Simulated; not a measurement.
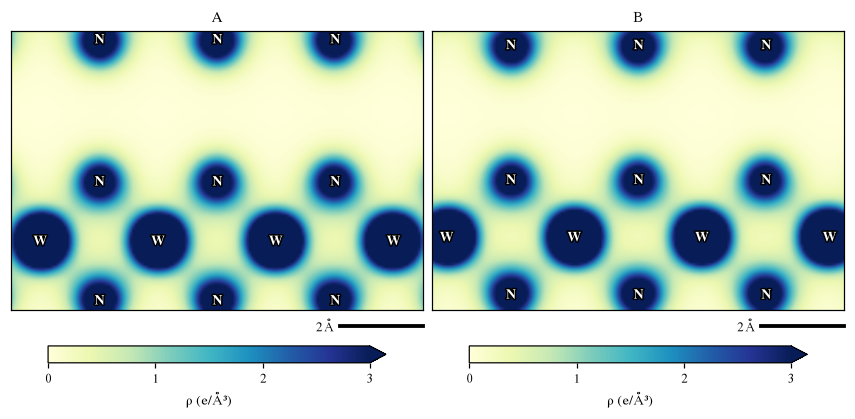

WN$_{2}$. The valence pseudo-density of two cells that differ in size and shape, on the (011) plane of each (indices in the axes of the calculation cell), at one length scale and on one colour scale: B has 13.1 Å³ an atom and A 12.4.

Theory: DFT PBE+D3(BJ), scalar-relativistic, plane waves, PAW.

The density is the valence pseudo-density of a PAW calculation; it isn't the true density close to the nuclei.

The larger cell:

```yaml
crystal:
  lattice:
    - [3.06485, 0.00000, 0.00000]
    - [-1.53243, 0.88475, 4.83401]
    - [1.53243, -2.65424, 0.00000]
  atoms:
    - { symbol: W, position: [0.00000, 0.00000, 0.00000] }
    - { symbol: N, position: [0.26017, 0.78051, 0.26017] }
    - { symbol: N, position: [0.73983, 0.21949, 0.73983] }
```

The smaller cell: a = 2.829 Å, b = 5.596 Å, c = 2.829 Å, α = 104.64°, β = 60.00°, γ = 104.64°.

Question: What changes from the larger cell to the smaller?

Answer: From the larger cell to the smaller, W–N goes from 2.06 to 2.01 Å, and the density at its midpoint from 0.85 to 0.95 e/Å³; the pressure goes from −14 to 17 GPa.

Of two timed runs behind this (PBE+D3(BJ) single point; inputs of 3 atoms), the shorter took 7.3 s of wall time and the longer 7.8 s, on one thread of AMD EPYC 9R45 (Zen 5). Launch command: `dft run input.yaml --threads 1 --pin off --max-ram 2048MiB --backend cpu --events-out ev --progress --plain --runs-dir out`. The hosts were shared, and the program was a development build.
